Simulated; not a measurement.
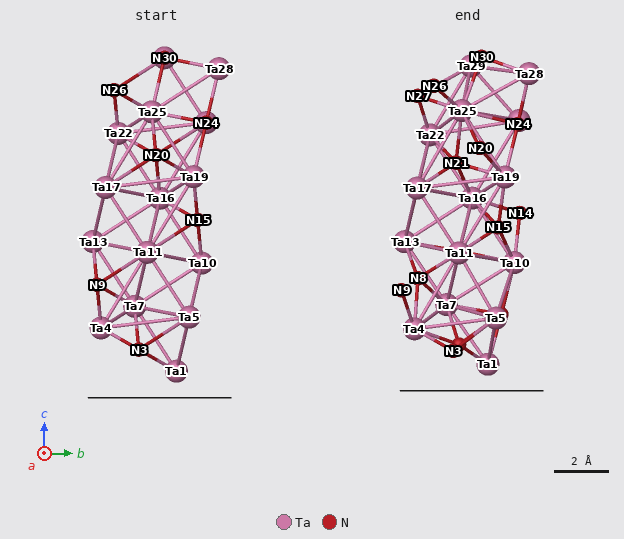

The structure of a slab of composition TaN (cut from the P6/mmm phase) before (left) and after (right) a relaxation, at one scale.

A ball-and-stick model of the cell of the calculation, outlined in the plane, without the vacuum, seen along the a axis.

Case: (1 0 1) slab, atoms relaxed. The slab is the (1 0 1) face of TaN.

All numbers below come from DFT PBEsol, scalar-relativistic, plane waves, PAW. Set-up: plane-wave cutoff 420 eV; k-point mesh 8 × 7 × 1; occupations gaussian; smearing width 0.1 eV; no spin polarisation; dipole correction; atoms relaxed in a fixed cell; force threshold 0.02 eV/Å; at most 60 steps.

What changed between the two?

The run was cut off at its time limit before the relaxation converged, so the last structure is only a point on the way. An N atom moves most relative to the structure's centre: 0.64 Å at 64° to the normal (−c side). By element the largest moves are N 0.64 Å, Ta 0.45 Å. The lattice vectors keep their values. Near-neighbour distances that change, for instance: N–Ta 2.603 → 3.400 Å, N–Ta 2.603 → 3.309 Å, N–Ta 2.603 → 1.920 Å, N–Ta 2.603 → 3.238 Å. Bond angles that change, for instance: Ta–N–Ta 180.0° → 146.1°, Ta–N–Ta 180.0° → 146.7°, Ta–N–Ta 180.0° → 148.3°. The energy falls by 13.076 eV per cell of the calculation in 11 geometry steps. The largest force component goes from 4.7 to 1.4 eV/Å.

The PBEsol relaxation behind this (30 atoms in its input) was stopped at its time limit after 38 min of wall time on 4 threads of Arm Neoverse V2, with a peak memory of 4.4 GiB. Launch command: `dft run input.yaml --threads 4 --pin off --max-ram 10240MiB --backend cpu --events-out ev --progress --plain --runs-dir out`. The host was shared, so the time is rough. The program was a development build.
